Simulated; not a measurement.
CoPdO$_{2}$

The calculation's input:

```
crystal:
  lattice:
    - [1.3290631775, 0.7673349833, 5.5307052044]
    - [-1.3290631775, 0.7673349833, 5.5307052044]
    - [0.0, -1.5346699666, 5.5307052044]
  atoms:
    - { symbol: Co, position: [0.5, 0.5, 0.5] }
    - { symbol: Pd, position: [0.0, 0.0, 0.0] }
    - { symbol: O, position: [0.887524, 0.887524, 0.887524] }
    - { symbol: O, position: [0.112476, 0.112476, 0.112476] }
kpoints:
  mp_grid: { grid: [12, 12, 12] }
scf:
  occupations: { method: fermi_dirac, width: 0.08 }
  lower_state_search: "off"
hamiltonian:
  xc: r2scan
  pseudopotentials: { kind: paw }
output:
  forces: true
  stress: true
  eigenvalues: true
  write_density: true
  write_potential: true
  elf: true
  volumetric_format: npy
```

Run with:

```sh
dft run input.yaml --threads 2 --pin off --max-ram 6144MiB --backend cpu --events-out ev --progress --plain --runs-dir out
```

Below, planes, directions and counts refer to the conventional cell (a = 2.66 Å, b = 2.66 Å, c = 16.59 Å, α = 90.00°, β = 90.00°, γ = 120.00°).

Space group R-3m; a cell that goes back to a database of computed crystals (as listed there, or changed since), not necessarily the ambient phase; not relaxed (largest force 0.7 eV/Å); computed pressure about 72 GPa in this cell; computed without spin polarisation.

Computed with DFT, r2SCAN, PAW with the program's default frozen-core files, scalar-relativistic.

> What can the converged valence pseudo-density and electron localisation function tell about the bonding?

Pd–O (1.87 Å): ρ is about 1.1 e/Å³ halfway; the ELF peaks at about 0.85 in the valence shell of O, 0.6 Å from its nucleus, and is about 0.20 at the midpoint: no localised pair shows between them.

> Does the calculation make it a metal, or give it a gap?

It has no gap at the Fermi level in this calculation; for some compounds with open d or f shells that is a failure of the functional, or of the magnetic order tried, and not a property.

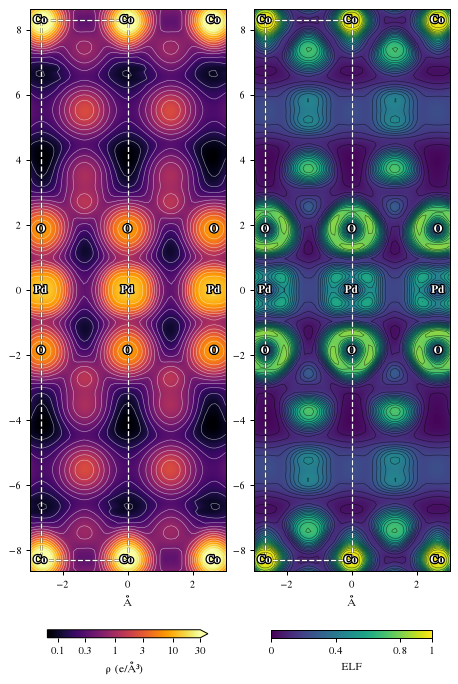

Computed valence pseudo-density and electron localisation function on the (010) plane of the conventional cell, in this order. Atoms just off the plane (Co, 0.8 Å away, Pd, 0.8 Å away and O, 0.8 Å away) can leave unmarked features too.

The run behind this (4 atoms in its input) took 21 s (wall time) on 2 threads of Arm Neoverse V1, with a peak memory of 0.55 GiB. The host was shared, so the time is rough. The program was a development build.
